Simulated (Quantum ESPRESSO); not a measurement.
# Mg2Ge (Fm-3m) in Quantum ESPRESSO: reference runs, part 2 of 2

Quantum ESPRESSO 7.5.

**4. Single point, PBEsol, 20.76 Å³/atom**

pw.in reads:

```
&CONTROL
  calculation = 'scf'
  prefix = 'pwscf'
  outdir = './tmp'
  pseudo_dir = './pseudo'
  tstress = .true.
  disk_io = 'nowf'
/
&SYSTEM
  ibrav = 0
  nat = 3
  ntyp = 2
  ecutwfc = 45
  ecutrho = 360
  nbnd = 25
  occupations = 'smearing'
  smearing = 'fd'
  degauss = 0.00367493
/
&ELECTRONS
  conv_thr = 6d-10
  electron_maxstep = 120
  mixing_beta = 0.5
/
ATOMIC_SPECIES
Ge    72.6300 ge_pbesol_v1.4.uspp.F.UPF
Mg    24.3050 mg_pbesol_v1.4.uspp.F.UPF
CELL_PARAMETERS angstrom
   0.0000000000    3.1459001220    3.1459001220
   3.1459001220    0.0000000000    3.1459001220
   3.1459001220    3.1459001220    0.0000000000
ATOMIC_POSITIONS crystal
Ge     0.0000000000    0.0000000000    0.0000000000
Mg     0.7500000000    0.7500000000    0.7500000000
Mg     0.2500000000    0.2500000000    0.2500000000
K_POINTS automatic
7 7 7 0 0 0
```

Potentials or basis: GBRV 1.5 PBEsol.

Command:

```sh
> OMP_NUM_THREADS=1 mpirun -n 2 pw.x -nk 2 -in pw.in > pw.out
```

pw.out:

```text
This program is part of the open-source Quantum ESPRESSO suite
     for quantum simulation of materials; please cite
[... 13 lines left out ...]
     --------------------
     sticks:   dense  smooth     PW     G-vecs:    dense   smooth      PW
     Sum        1759     871    253                48455    17153    2741

     Using Slab Decomposition

     bravais-lattice index     =            0
     lattice parameter (alat)  =       8.4073  a.u.
     unit-cell volume          =     420.2052 (a.u.)^3
     number of atoms/cell      =            3
     number of atomic types    =            2
     number of electrons       =        34.00
     number of Kohn-Sham states=           25
     kinetic-energy cutoff     =      45.0000  Ry
     charge density cutoff     =     360.0000  Ry
     scf convergence threshold =      6.0E-10
     mixing beta               =       0.5000
     number of iterations used =            8  plain     mixing
     Exchange-correlation= SLA  PW   PSX  PSC
                           (   1   4  10   8   0   0   0)

     celldm(1)=   8.407344  celldm(2)=   0.000000  celldm(3)=   0.000000
     celldm(4)=   0.000000  celldm(5)=   0.000000  celldm(6)=   0.000000

     crystal axes: (cart. coord. in units of alat)
               a(1) = (   0.000000   0.707107   0.707107 )
               a(2) = (   0.707107   0.000000   0.707107 )
               a(3) = (   0.707107   0.707107   0.000000 )

     reciprocal axes: (cart. coord. in units 2 pi/alat)
               b(1) = ( -0.707107  0.707107  0.707107 )
               b(2) = (  0.707107 -0.707107  0.707107 )
               b(3) = (  0.707107  0.707107 -0.707107 )

     PseudoPot. # 1 for Ge read from file:
     ge_pbesol_v1.4.uspp.F.UPF
     Pseudo is Ultrasoft + core correction, Zval = 14.0
     Generated by new atomic code, or converted to UPF format
     Using radial grid of  873 points,  6 beta functions with:
                l(1) =   0
                l(2) =   0
                l(3) =   1
                l(4) =   1
                l(5) =   2
                l(6) =   2
     Q(r) pseudized with  8 coefficients,  rinner =    1.400   1.400   1.400
                                                       1.400   1.400

     PseudoPot. # 2 for Mg read from file:
     mg_pbesol_v1.4.uspp.F.UPF
     Pseudo is Ultrasoft, Zval = 10.0
     Generated by new atomic code, or converted to UPF format
     Using radial grid of  821 points,  7 beta functions with:
                l(1) =   0
                l(2) =   0
                l(3) =   0
                l(4) =   1
                l(5) =   1
                l(6) =   2
                l(7) =   2
     Q(r) pseudized with  8 coefficients,  rinner =    1.200   1.200   1.200
                                                       1.200   1.200

     atomic species   valence    mass     pseudopotential
     Ge               14.00    72.63000     Ge( 1.00)
     Mg               10.00    24.30500     Mg( 1.00)

     48 Sym. Ops., with inversion, found

   Cartesian axes

     site n.     atom                  positions (alat units)
         1        Ge     tau(   1) = (   0.0000000   0.0000000   0.0000000  )
         2        Mg     tau(   2) = (   1.0606602   1.0606602   1.0606602  )
         3        Mg     tau(   3) = (   0.3535534   0.3535534   0.3535534  )

     number of k points=    20  Fermi-Dirac smearing, width (Ry)=  0.0037
                       cart. coord. in units 2pi/alat
        k(    1) = (   0.0000000   0.0000000   0.0000000), wk =   0.0058309
        k(    2) = (   0.1010153   0.1010153  -0.1010153), wk =   0.0466472
        k(    3) = (   0.2020305   0.2020305  -0.2020305), wk =   0.0466472
        k(    4) = (   0.3030458   0.3030458  -0.3030458), wk =   0.0466472
        k(    5) = (   0.2020305  -0.0000000   0.0000000), wk =   0.0349854
        k(    6) = (   0.3030458   0.1010153  -0.1010153), wk =   0.1399417
[... 12 lines left out ...]
        k(   19) = (  -0.1010153  -0.5050763   0.7071068), wk =   0.1399417
        k(   20) = (  -0.0000000  -0.4040610   0.6060915), wk =   0.1399417

     Dense  grid:    48455 G-vectors     FFT dimensions: (  54,  54,  54)

     Smooth grid:    17153 G-vectors     FFT dimensions: (  36,  36,  36)

     Initial potential from superposition of free atoms

     starting charge      33.3987, renormalised to      34.0000
     Starting wfcs are   19 randomized atomic wfcs +    6 random wfcs

     Self-consistent Calculation

     iteration #  1     ecut=    45.00 Ry     beta= 0.50
     Davidson diagonalization with overlap
     ethr =  1.00E-02,  avg # of iterations =  6.0

     Threshold (ethr) on eigenvalues was too large:
     Diagonalizing with lowered threshold

     Davidson diagonalization with overlap
     ethr =  7.40E-04,  avg # of iterations =  1.3

     total energy              =    -463.45990694 Ry
     estimated scf accuracy    <       0.25055203 Ry

     iteration #  2     ecut=    45.00 Ry     beta= 0.50
     Davidson diagonalization with overlap
     ethr =  7.37E-04,  avg # of iterations =  2.1
[... 36 lines left out ...]
     total energy              =    -463.48598699 Ry
     estimated scf accuracy    <          1.6E-09 Ry

     iteration #  8     ecut=    45.00 Ry     beta= 0.50
     Davidson diagonalization with overlap
     ethr =  4.83E-12,  avg # of iterations =  2.0

     End of self-consistent calculation

          k = 0.0000 0.0000 0.0000 (  2109 PWs)   bands (ev):

   -68.6545 -68.6508 -35.6251 -35.6251 -35.6251 -35.6086 -35.6086 -35.6086
   -16.6493 -16.6493 -16.6493 -16.6304 -16.6304  -2.9299   7.0141   7.0141
     7.0141   8.2400   9.9260   9.9260   9.9260  13.2003  13.2003  13.5939
    14.2305

          k = 0.1010 0.1010-0.1010 (  2124 PWs)   bands (ev):

   -68.6543 -68.6510 -35.6244 -35.6243 -35.6243 -35.6095 -35.6094 -35.6094
   -16.6493 -16.6491 -16.6491 -16.6304 -16.6304  -2.7527   5.4081   6.8140
     6.8140   8.8188  10.2708  10.2708  10.6555  12.2903  12.2903  13.6007
    14.6933
[... 8 lines left out ...]
          k = 0.3030 0.3030-0.3030 (  2129 PWs)   bands (ev):

   -68.6531 -68.6523 -35.6192 -35.6187 -35.6187 -35.6155 -35.6151 -35.6151
   -16.6494 -16.6482 -16.6482 -16.6302 -16.6302  -1.7215   2.2174   6.2929
     6.2929   8.2287   9.8665   9.8665  11.9440  14.4431  14.4431  15.1252
    16.9688

          k = 0.2020-0.0000 0.0000 (  2129 PWs)   bands (ev):

   -68.6543 -68.6511 -35.6255 -35.6255 -35.6213 -35.6126 -35.6083 -35.6083
   -16.6496 -16.6489 -16.6489 -16.6306 -16.6302  -2.6933   5.5423   6.3688
     6.3688   9.2468   9.6298  10.9374  10.9374  11.2912  13.4892  14.7097
    14.7097

          k = 0.3030 0.1010-0.1010 (  2128 PWs)   bands (ev):

   -68.6539 -68.6514 -35.6250 -35.6250 -35.6176 -35.6165 -35.6089 -35.6089
   -16.6497 -16.6484 -16.6483 -16.6306 -16.6300  -2.3087   4.0831   5.9270
     5.9785   9.0214   9.9123  10.4963  11.3481  13.0040  13.6056  14.2251
    16.5155
[... 22 lines left out ...]
          k =-0.0000-0.2020 0.2020 (  2129 PWs)   bands (ev):

   -68.6541 -68.6513 -35.6259 -35.6218 -35.6217 -35.6123 -35.6121 -35.6080
   -16.6494 -16.6488 -16.6486 -16.6305 -16.6302  -2.4711   4.4928   5.6372
     6.8352   9.4362  10.3885  10.4505  10.9003  11.2883  13.4517  14.6625
    15.1417

          k = 0.4041-0.0000 0.0000 (  2149 PWs)   bands (ev):

   -68.6538 -68.6516 -35.6263 -35.6263 -35.6214 -35.6130 -35.6076 -35.6076
   -16.6503 -16.6478 -16.6478 -16.6309 -16.6297  -2.0425   3.8638   5.4971
     5.4971   8.2862   8.3145  12.7663  12.7663  13.0448  14.3425  16.2679
    16.2679

          k = 0.5051 0.1010-0.1010 (  2135 PWs)   bands (ev):

   -68.6534 -68.6519 -35.6259 -35.6258 -35.6253 -35.6092 -35.6082 -35.6082
   -16.6503 -16.6475 -16.6474 -16.6310 -16.6295  -1.5778   3.0393   4.6594
     5.3017   7.8677   8.9663  12.4525  12.6991  15.2035  15.6026  16.3906
    17.0978

          k =-0.1010-0.5051 0.5051 (  2152 PWs)   bands (ev):

   -68.6529 -68.6525 -35.6276 -35.6238 -35.6235 -35.6106 -35.6104 -35.6069
   -16.6497 -16.6479 -16.6474 -16.6307 -16.6297  -1.2615   2.6729   3.7383
     5.4447   7.9531  10.8473  12.1337  12.1502  14.1038  14.2094  16.3929
    18.3487

          k = 0.0000-0.4041 0.4041 (  2141 PWs)   bands (ev):

   -68.6530 -68.6523 -35.6277 -35.6203 -35.6199 -35.6142 -35.6140 -35.6066
   -16.6488 -16.6487 -16.6478 -16.6304 -16.6301  -1.4759   2.9692   3.6601
     5.8872   8.5037  11.5635  11.8209  12.0299  12.1446  13.5962  16.3145
    17.0744

          k = 0.6061-0.0000 0.0000 (  2148 PWs)   bands (ev):

   -68.6534 -68.6520 -35.6285 -35.6270 -35.6270 -35.6070 -35.6070 -35.6063
   -16.6509 -16.6470 -16.6470 -16.6313 -16.6292  -1.2804   2.5931   5.0089
     5.0089   7.2034   7.7358  14.5956  14.5956  15.6268  15.6615  17.2980
    17.2980

          k =-0.0000-0.6061 0.6061 (  2151 PWs)   bands (ev):

   -68.6532 -68.6522 -35.6293 -35.6263 -35.6262 -35.6079 -35.6078 -35.6054
   -16.6506 -16.6472 -16.6470 -16.6312 -16.6293  -1.1227   2.5240   4.1411
     5.0606   7.4037   8.6711  14.2358  14.2387  14.6486  14.9456  17.9683
    18.1707

          k = 0.4041 0.2020 0.0000 (  2136 PWs)   bands (ev):

   -68.6535 -68.6518 -35.6268 -35.6226 -35.6210 -35.6133 -35.6114 -35.6073
   -16.6498 -16.6481 -16.6479 -16.6307 -16.6298  -1.8752   3.4194   4.6831
     5.7607   9.3138   9.6028  10.3908  12.5716  12.8797  15.6700  15.8211
    15.9136

          k =-0.2020-0.4041 0.6061 (  2145 PWs)   bands (ev):

   -68.6530 -68.6524 -35.6267 -35.6246 -35.6190 -35.6151 -35.6098 -35.6076
   -16.6493 -16.6485 -16.6475 -16.6306 -16.6299  -1.4097   2.6820   4.1440
     5.3137   9.2928   9.7892  11.2948  12.4789  13.6238  14.6400  15.8211
    17.7199
[... 8 lines left out ...]
          k =-0.0000-0.4041 0.6061 (  2156 PWs)   bands (ev):

   -68.6528 -68.6526 -35.6285 -35.6271 -35.6194 -35.6147 -35.6073 -35.6060
   -16.6494 -16.6485 -16.6470 -16.6307 -16.6297  -1.1438   3.0993   3.2484
     4.6682   8.9836  10.7825  11.4402  11.7169  14.7010  14.8560  17.5252
    18.3421

     the Fermi energy is     7.0941 ev

!    total energy              =    -463.48598699 Ry
     estimated scf accuracy    <          8.2E-11 Ry
     smearing contrib. (-TS)   =      -0.00009221 Ry
     internal energy E=F+TS    =    -463.48589478 Ry

     The total energy is F=E-TS. E is the sum of the following terms:
     one-electron contribution =    -345.84570468 Ry
     hartree contribution      =     182.12493905 Ry
     xc contribution           =     -90.96090826 Ry
     ewald contribution        =    -208.80422088 Ry

     convergence has been achieved in   8 iterations

     Computing stress (Cartesian axis) and pressure

          total   stress  (Ry/bohr**3)                   (kbar)     P=       17.46
   0.00011868  -0.00000000  -0.00000000           17.46       -0.00       -0.00
  -0.00000000   0.00011868  -0.00000000           -0.00       17.46       -0.00
  -0.00000000  -0.00000000   0.00011868           -0.00       -0.00       17.46

=------------------------------------------------------------------------------=
   JOB DONE.
=------------------------------------------------------------------------------=
```

Wall time 16 s (2 MPI ranks of Intel Xeon Platinum 8259CL at 2.50GHz (Skylake/Cascade Lake), shared host); peak memory 0.32 GiB.

Results:

| Quantity | Value |
| --- | --- |
| Free energy | -6306.0481 eV |
| Pressure | 1.7 GPa |
| Band gap on the k mesh | 0.19 eV, indirect (least direct gap 1.23 eV) |

Caveat: an odd mesh through Γ misses points on the zone boundary, where band edges often lie.

**5. Single point, PBEsol, 21.19 Å³/atom**

Edit pw.in of step 4 so:

```diff
@@ -28,5 +28,5 @@
 CELL_PARAMETERS angstrom
-   0.0000000000    3.1459001220    3.1459001220
-   3.1459001220    0.0000000000    3.1459001220
-   3.1459001220    3.1459001220    0.0000000000
+   0.0000000000    3.1675966705    3.1675966705
+   3.1675966705    0.0000000000    3.1675966705
+   3.1675966705    3.1675966705    0.0000000000
 ATOMIC_POSITIONS crystal
```

Command:

```sh
> OMP_NUM_THREADS=1 mpirun -n 2 pw.x -nk 2 -in pw.in > pw.out
```

Wall time 18 s (2 MPI ranks of Intel Xeon Platinum 8259CL at 2.50GHz (Skylake/Cascade Lake), shared host); peak memory 0.32 GiB.

Results (log left out):

- Free energy: -6306.0583 eV
- Pressure: 0.6 GPa
- Band gap on the k mesh: 0.21 eV, indirect (least direct gap 1.11 eV)

Caveat: an odd mesh through Γ misses points on the zone boundary, where band edges often lie.

**6. Single point, PBEsol, 21.62 Å³/atom**

Edit pw.in of step 5 so:

```diff
@@ -28,5 +28,5 @@
 CELL_PARAMETERS angstrom
-   0.0000000000    3.1675966705    3.1675966705
-   3.1675966705    0.0000000000    3.1675966705
-   3.1675966705    3.1675966705    0.0000000000
+   0.0000000000    3.1890000000    3.1890000000
+   3.1890000000    0.0000000000    3.1890000000
+   3.1890000000    3.1890000000    0.0000000000
 ATOMIC_POSITIONS crystal
```

Potentials or basis: GBRV 1.5 PBEsol.

Command:

```sh
> OMP_NUM_THREADS=1 mpirun -n 2 pw.x -nk 2 -in pw.in > pw.out
```

Wall time 18 s (2 MPI ranks of Intel Xeon Platinum 8259CL at 2.50GHz (Skylake/Cascade Lake), shared host); peak memory 0.34 GiB.

It converged, with:

- Free energy: -6306.0592 eV
- Pressure: -0.5 GPa
- Band gap on the k mesh: 0.22 eV, indirect (least direct gap 1.00 eV)

Caveat: an odd mesh through Γ misses points on the zone boundary, where band edges often lie.

**7. Single point, PBEsol, 22.05 Å³/atom**

Edit pw.in of step 6 so:

```diff
@@ -28,5 +28,5 @@
 CELL_PARAMETERS angstrom
-   0.0000000000    3.1890000000    3.1890000000
-   3.1890000000    0.0000000000    3.1890000000
-   3.1890000000    3.1890000000    0.0000000000
+   0.0000000000    3.2101198208    3.2101198208
+   3.2101198208    0.0000000000    3.2101198208
+   3.2101198208    3.2101198208    0.0000000000
 ATOMIC_POSITIONS crystal
```

Command:

```sh
> OMP_NUM_THREADS=1 mpirun -n 2 pw.x -nk 2 -in pw.in > pw.out
```

Wall time 18 s (2 MPI ranks of Intel Xeon Platinum 8259CL at 2.50GHz (Skylake/Cascade Lake), shared host); peak memory 0.34 GiB.

Results (log left out):

- Free energy: -6306.0519 eV
- Pressure: -1.5 GPa
- Band gap on the k mesh: 0.24 eV, indirect (least direct gap 0.89 eV)

Caveat: an odd mesh through Γ misses points on the zone boundary, where band edges often lie.

**8. Single point, PBEsol, 22.49 Å³/atom**

Edit pw.in of step 7 so:

```diff
@@ -28,5 +28,5 @@
 CELL_PARAMETERS angstrom
-   0.0000000000    3.2101198208    3.2101198208
-   3.2101198208    0.0000000000    3.2101198208
-   3.2101198208    3.2101198208    0.0000000000
+   0.0000000000    3.2309653388    3.2309653388
+   3.2309653388    0.0000000000    3.2309653388
+   3.2309653388    3.2309653388    0.0000000000
 ATOMIC_POSITIONS crystal
```

Command:

```sh
> OMP_NUM_THREADS=1 mpirun -n 2 pw.x -nk 2 -in pw.in > pw.out
```

It took 19 s on 2 MPI ranks of Intel Xeon Platinum 8259CL at 2.50GHz (Skylake/Cascade Lake), shared host; peak memory 0.34 GiB.

The run converged. Its results:

* Free energy: -6306.0371 eV
* Pressure: -2.4 GPa
* Band gap on the k mesh: 0.25 eV, indirect (least direct gap 0.78 eV)

Caveat: an odd mesh through Γ misses points on the zone boundary, where band edges often lie.

**9. Single point, PBEsol, 22.92 Å³/atom**

Edit pw.in of step 8 so:

```diff
@@ -28,5 +28,5 @@
 CELL_PARAMETERS angstrom
-   0.0000000000    3.2309653388    3.2309653388
-   3.2309653388    0.0000000000    3.2309653388
-   3.2309653388    3.2309653388    0.0000000000
+   0.0000000000    3.2515452907    3.2515452907
+   3.2515452907    0.0000000000    3.2515452907
+   3.2515452907    3.2515452907    0.0000000000
 ATOMIC_POSITIONS crystal
```

Potentials or basis: GBRV 1.5 PBEsol.

Command:

```sh
> OMP_NUM_THREADS=1 mpirun -n 2 pw.x -nk 2 -in pw.in > pw.out
```

Wall time 19 s (2 MPI ranks of Intel Xeon Platinum 8259CL at 2.50GHz (Skylake/Cascade Lake), shared host); peak memory 0.34 GiB.

It converged, with:

```
Free energy            : -6306.0155 eV
Pressure               : -3.1 GPa
Band gap on the k mesh : 0.27 eV, indirect (least direct gap 0.68 eV)
```

Caveat: an odd mesh through Γ misses points on the zone boundary, where band edges often lie.

**10. Equation of state, PBEsol**

This step only gathers the single runs of the series.

What came out:

| Item | Value |
| --- | --- |
| Equilibrium volume | 21.45 Å³/atom |
| Bulk modulus | 53 GPa |
| Pressure derivative of the bulk modulus | 4.1 |

Energy against volume, from the lowest point:
| volume (Å³/atom) | energy (meV/atom) |
| --- | --- |
| 20.324 | 10.50 |
| 20.756 | 3.71 |
| 21.188 | 0.31 |
| 21.621 | 0.00 |
| 22.053 | 2.44 |
| 22.486 | 7.38 |
| 22.918 | 14.57 |

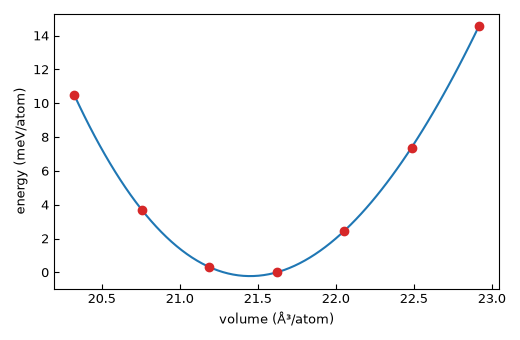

Energy against volume with the fitted curve.

Zero-point motion and thermal expansion aren't in these numbers.
